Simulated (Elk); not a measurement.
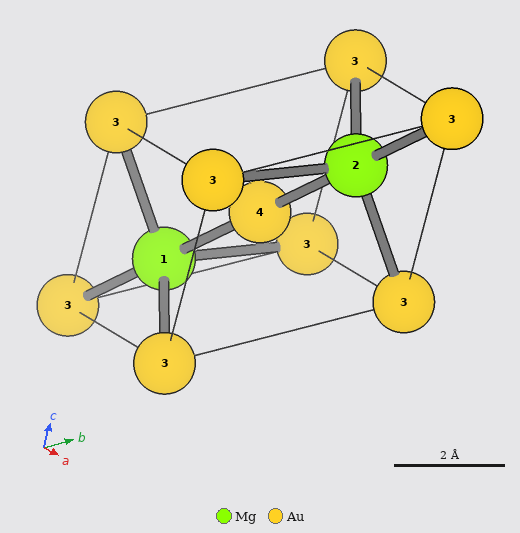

Fig. 1: The structure as given in the input (ball-and-stick view of the cell of the calculation, seen slightly off an axis; atoms are numbered from 1 in the order of the input). An atom can appear more than once, as a periodic image. Near neighbours in the periodic cell (some may lie outside the picture): Mg has 8 Au at 2.82 Å; Au has 8 Mg at 2.82 Å.

## MgAu: density-of-states calculation (part 1 of 2)

MgAu (4 atoms in the cell), computed with DFT, LDA (Perdew-Wang), all-electron APW+lo, Dirac cores, scalar-relativistic bands, no spin polarisation (Elk 11.2.3 (patched build)).

The structure derives from an entry of the Crystallography Open Database.

Input (elk.in)
```
tasks
  0
  10

xctype
  3

rgkmax
  7.0

gmaxvr
  12.0

lmaxapw
  8

lmaxo
  6

lmaxi
  3

nrmtscf
  1.5

nempty
  10

epspot
  1e-06

epsengy
  1e-05

maxscl
  120

lradstp
  4

swidth
  0.003

sppath
  './'

avec
  0.00000000000 6.15861744016 6.15861744016
  6.15861744016 0.00000000000 6.15861744016
  6.15861744016 6.15861744016 0.00000000000

atoms
  2
  'Mg.in'
  2
  0.250000000000 0.250000000000 0.250000000000   0.000 0.000 0.000
  0.750000000000 0.750000000000 0.750000000000   0.000 0.000 0.000
  'Au.in'
  2
  0.000000000000 0.000000000000 0.000000000000   0.000 0.000 0.000
  0.500000000000 0.500000000000 0.500000000000   0.000 0.000 0.000

ngridk
  7 7 7

wplot
  150 100 1
  -0.45 0.75
```

Run as:
```bash
OMP_NUM_THREADS=1 elk
```

Standard output
```
┌─────────────────────────────────┐
│ Elk code version 11.2.3 started │
└─────────────────────────────────┘

┌──────────────────┐
│ Current task : 0 │
└──────────────────┘

Info(findsymcrys): atomic basis shift (lattice) :
  0.7500000000      0.7500000000      0.7500000000
See GEOMETRY.OUT for new atomic positions

Warning(gndstate): the lowest level lies among the core levels :   -2.521066925      -2.620875998
 is it the species file's wish, or a core state in the basis a second time?

Warning(gndstate): core states of species 2 leak from the muffin-tin :   0.1121284167E-03

┌───────────────────┐
│ Current task : 10 │
└───────────────────┘

Info(writedos):
 Total density of states written to TDOS.OUT

 Partial density of states written to PDOS_Sss_Aaaaa.OUT
 for all species and atoms

 Spin-quantisation axis :    0.000000000       0.000000000       1.000000000

 Eigenvalues of a random matrix symmetrised with the site
 symmetries in the Yₗₘ basis written to ELMIREP.OUT for all
 species and atoms. Degenerate eigenvalues correspond to
 irreducible representations of each site symmetry group

 Interstitial density of states written to IDOS.OUT

 Fermi energy is at zero in plots

 DOS units are states/Hartree/unit cell

┌──────────────────┐
│ Elk code stopped │
└──────────────────┘
```

INFO.OUT (set-up, first and last loops)
```
┌─────────────────────────┐
│ Elk code version 11.2.3 │
└─────────────────────────┘

All units are atomic (Hartree, Bohr, etc.)

┌─────────────────────────────────────────────────┐
│ Ground-state run starting from atomic densities │
└─────────────────────────────────────────────────┘

Lattice vectors :
   0.000000000       6.158617440       6.158617440
   6.158617440       0.000000000       6.158617440
   6.158617440       6.158617440       0.000000000

Reciprocal lattice vectors :
 -0.5101132980      0.5101132980      0.5101132980
  0.5101132980     -0.5101132980      0.5101132980
  0.5101132980      0.5101132980     -0.5101132980

Unit cell volume      :    467.1750903
Brillouin zone volume :   0.5309577043

Muffin-tin inner radius fraction :   0.1000000000E-01

Nuclei treated as point charges

Species : 1 (Mg)
 parameters loaded from : Mg.in
 name : magnesium
 nuclear charge    :   -12.00000000
 electronic charge :    12.00000000
 atomic mass :    44305.30466
 muffin-tin radius :    2.220000000
 number of radial points in muffin-tin :    597
 inner part over the whole radius :   0.9079997295E-02
 number on inner part of muffin-tin    :    417
 approximate nuclear radius :   0.5710277704E-04
 number of mesh points to nuclear radius :    192
 atomic positions (lattice), magnetic fields (Cartesian) :
  1 :   0.00000000  0.00000000  0.00000000    0.00000000  0.00000000  0.00000000
  2 :   0.50000000  0.50000000  0.50000000    0.00000000  0.00000000  0.00000000

Species : 2 (Au)
 parameters loaded from : Au.in
 name : gold
 nuclear charge    :   -79.00000000
 electronic charge :    79.00000000
 atomic mass :    359048.0562
 muffin-tin radius :    2.830000000
 number of radial points in muffin-tin :   1049
 inner part over the whole radius :   0.9393169712E-02
 number on inner part of muffin-tin    :    757
 approximate nuclear radius :   0.1033733540E-03
 number of mesh points to nuclear radius :    410
 atomic positions (lattice), magnetic fields (Cartesian) :
  1 :  -0.25000000 -0.25000000 -0.25000000    0.00000000  0.00000000  0.00000000
  2 :   0.25000000  0.25000000  0.25000000    0.00000000  0.00000000  0.00000000

Total number of atoms per unit cell :    4
Total muffin-tin volume :    281.5389360
 ratio of muffin-tin to unit cell volume :   0.6026411550

Spin treatment :
 spin-unpolarised

Number of Bravais lattice symmetries :   48
Number of crystal symmetries         :   96
Crystal has inversion symmetry
Real symmetric eigensolver will be used

k-point grid :      7     7     7
k-point offset :    0.000000000       0.000000000       0.000000000
k-point set is reduced with full crystal symmetry group
Total number of k-points :       20

Muffin-tin radius times maximum |G+k| :    7.000000000
 using average radius
Maximum |G+k| for APW functions       :    2.772277228
Maximum (1/2)|G+k|²                   :    3.842760514
Maximum |G| for potential and density :    12.00000000
Constant for pseudocharge density :    8
 order of it for each species :   15  15
 order of it for pair densities of each species (exact exchange by exxq0 0: 15) :    6  12
Radial integration step length :    4

G-vector grid sizes :     35    35    35
Number of G-vectors :    13635

Maximum angular momentum used for
 APW functions            :    8
 outer part of muffin-tin :    6
 inner part of muffin-tin :    3

Total nuclear charge    :   -182.0000000
Total core charge       :    128.0000000
Total valence charge    :    54.00000000
Total excess charge     :    0.000000000
Total electronic charge :    182.0000000

Effective Wigner radius, rₛ :   0.8493888590

Number of empty states         :     40
Total number of valence states :     68
Total number of core states    :    128

Third-order local-orbitals added for an l without core states : T
Total number of local-orbitals :     90

Exchange-correlation functional :      3     0     0
 Perdew-Wang/Ceperley-Alder, Phys. Rev. B 45, 13244 (1992)
 gradient requirement :    0
 local density approximation (LDA)

Smearing type :    3
 Fermi-Dirac
Smearing width :   0.3000000000E-02
Effective electronic temperature (K) :    947.3250744

Mixing type :    3
 Broyden mixing, J. Phys. A: Math. Gen. 17, L317 (1984)

Kohn-Sham potential initialised from atomic data

┌──────────────────────────────┐
│ Self-consistent loop started │
└──────────────────────────────┘

┌─────────────────┐
│ Loop number : 1 │
└─────────────────┘

Energies :
 Fermi                       :     0.13639419241056
 sum of occupied eigenvalues :     -23646.369138784
 electron kinetic            :      44120.968471395
 core electron kinetic       :      43635.560993108
 Coulomb                     :     -81854.922527487
 Coulomb potential           :     -66820.357710726
 nuclear-nuclear             :     -3188.4778018003
 electron-nuclear            :     -90576.975571213
 Hartree                     :      11910.530845527
 Madelung                    :     -48444.743672124
 xc potential                :     -946.97989945386
 exchange                    :     -721.77472170789
 correlation                 :     -18.345031189958
 electron entropic           :    -0.92610700101090E-03
 total energy                :     -38474.074735096

Charges :
 core                        :    128.0000000
 valence                     :    54.00000000
 interstitial                :    4.345557717
 muffin-tins (core leakage)
  species : 1 (Mg)
   atom 1                    :    10.62024717     ( -0.3414422500E-06)
   atom 2                    :    10.62024717     ( -0.3414422500E-06)
  species : 2 (Au)
   atom 1                    :    78.20697397     (  0.1271247655E-03)
   atom 2                    :    78.20697397     (  0.1271247655E-03)
 total in muffin-tins        :    177.6544423
 total calculated charge     :    181.9992868
 total charge                :    182.0000000
 error                       :   0.7132196043E-03

┌─────────────────┐
│ Loop number : 2 │
└─────────────────┘

Energies :
 Fermi                       :     0.13684752928002
 sum of occupied eigenvalues :     -23646.678511685
 electron kinetic            :      44123.215998055
 core electron kinetic       :      43637.827224628
 Coulomb                     :     -81855.519336702
 Coulomb potential           :     -66819.617449179
 nuclear-nuclear             :     -3188.4778018003
 electron-nuclear            :     -90578.924578570
 Hartree                     :      11911.883043668
 Madelung                    :     -48445.710612113
 xc potential                :     -950.27706056114
 exchange                    :     -721.80600125805
 correlation                 :     -18.345882981500
 electron entropic           :    -0.91605708756207E-03
 total energy                :     -38472.456138943

Charges :
 core                        :    128.0000000
 valence                     :    54.00000000
 interstitial                :    4.332327649
 muffin-tins (core leakage)
  species : 1 (Mg)
   atom 1                    :    10.61785795     ( -0.3414422487E-06)
   atom 2                    :    10.61785795     ( -0.3414422487E-06)
  species : 2 (Au)
   atom 1                    :    78.21597823     (  0.1266626862E-03)
   atom 2                    :    78.21597823     (  0.1266626862E-03)
 total in muffin-tins        :    177.6676724
 total calculated charge     :    181.9992893
 total charge                :    182.0000000
 error                       :   0.7107309331E-03

RMS change in Kohn-Sham potential (target) :   0.1835332346     (  0.1000000000E-05)
Absolute change in total energy (target)   :    1.618596153     (  0.1000000000E-04)

[... loops left out ...]

┌──────────────────┐
│ Loop number : 16 │
└──────────────────┘

Energies :
 Fermi                       :     0.23342821293408
 sum of occupied eigenvalues :     -23641.244281192
 electron kinetic            :      44139.126920409
 core electron kinetic       :      43639.210411608
 Coulomb                     :     -81871.966113865
 Coulomb potential           :     -66796.705214103
 nuclear-nuclear             :     -3188.4778018003
 electron-nuclear            :     -90635.216171733
 Hartree                     :      11951.727859668
 Madelung                    :     -48473.613506814
 xc potential                :     -983.66598749887
 exchange                    :     -722.73698528595
 correlation                 :     -18.372342976513
 electron entropic           :    -0.76055514906462E-03
 total energy                :     -38473.949282274

Charges :
 core                        :    128.0000000
 valence                     :    54.00000000
 interstitial                :    3.945637529
 muffin-tins (core leakage)
  species : 1 (Mg)
   atom 1                    :    10.55973990     ( -0.3414422487E-06)
   atom 2                    :    10.55973990     ( -0.3414422487E-06)
  species : 2 (Au)
   atom 1                    :    78.46744133     (  0.1121284163E-03)
   atom 2                    :    78.46744133     (  0.1121284163E-03)
 total in muffin-tins        :    178.0543625
 total calculated charge     :    181.9993759
 total charge                :    182.0000000
 error                       :   0.6241342714E-03

RMS change in Kohn-Sham potential (target) :   0.1096941523E-07 (  0.1000000000E-05)
Absolute change in total energy (target)   :   0.4870606062E-05 (  0.1000000000E-04)

Convergence targets achieved

┌──────────────────┐
│ Loop number : 17 │
└──────────────────┘
```

Timing: the Elk run behind this (4 atoms in its input) needed 54 s on one thread of AMD EPYC 7R43 (Zen 3). The host was shared, so the time is rough.
